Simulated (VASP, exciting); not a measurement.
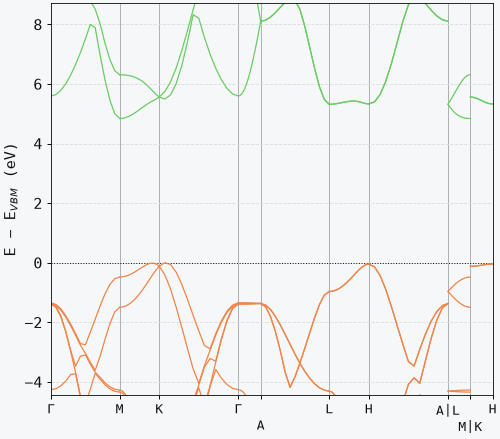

Band structure. Energies are counted from the top of the valence band.

> Which system does the plot belong to?
A. layered hexagonal BN, space group P6_3/mmc, 4 atoms in the cell (a = 2.498 Å, c = 6.636 Å (hexagonal axes)); r2SCAN
B. NiAs-type PdTe, space group P6_3/mmc (No. 194), 4 atoms in the cell (a = 4.152 Å, c = 5.672 Å (hexagonal axes)); PBE
C. rocksalt MgS, space group Fm-3m, 2 atoms in the primitive cell (cubic a = 5.203 Å); TB-mBJ

A. An insulator. The gap along this path is 4.84 eV and indirect, from the valence-band top between K and Γ to the conduction-band bottom at M; the smallest direct gap is 5.32 eV, at M. At H the top valence band lies only 0.04 eV lower. The direct gaps are 6.29 eV at L, 5.32 eV at M and 9.48 eV at A. A hexagonal (primitive) lattice: the path Γ–M–K–Γ–A–L–H–A|L–M|K–H runs through the special points of its Brillouin zone.

Method: r2SCAN, VASP PAW PBE potentials, release 64 (N, B), no spin polarisation, no spin-orbit coupling, 12×12×4 k mesh, 520 eV cutoff (VASP).

The PAW data sets were made with another functional. LDA, GGA and most meta-GGA functionals understate gaps. The cell was derived from a database entry in an earlier step, so it needn't be the measured one.
